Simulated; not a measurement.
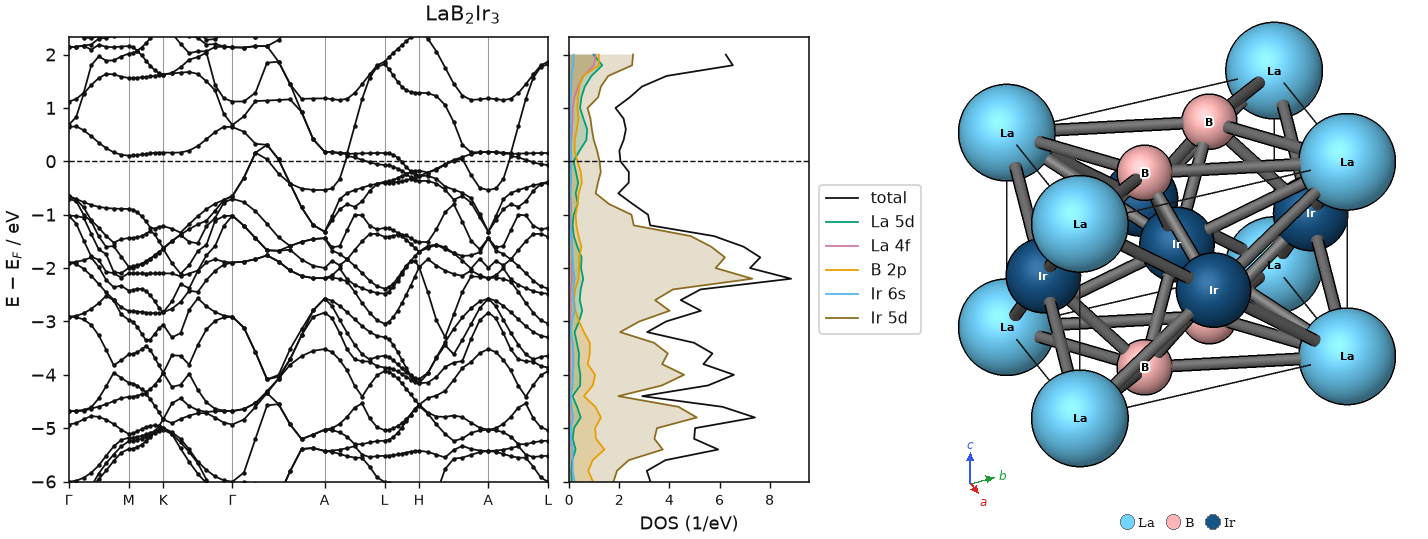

Band structure and density of states, beside the structure. Energies are counted from the Fermi level. The path runs straight from each named point to the next. The partial curves are projected on Löwdin-orthogonalised atomic shells.

The material is LaB$_{2}$Ir$_{3}$, space group P6/mmm (No. 191), 6 atoms in the cell.

Method: DFT, PBE, PAW with the program's default frozen-core files, scalar-relativistic, no spin polarisation, 7×7×10 k mesh, 420 eV cutoff, Fermi-Dirac smearing of 0.05 eV.

**Metal, semiconductor or insulator?**

A metal: 4 bands cross the Fermi level along this path.

**What is the density of states at the Fermi level?**

The density of states at the Fermi level is about 2.1 per eV and cell (mean within 0.25 eV), or 0.36 per atom.

Spin-orbit coupling is left out, which matters for Ir.

The run behind this (6 atoms in its input) needed 29 s of wall time on 2 threads (processor not recorded). The program was a development build.
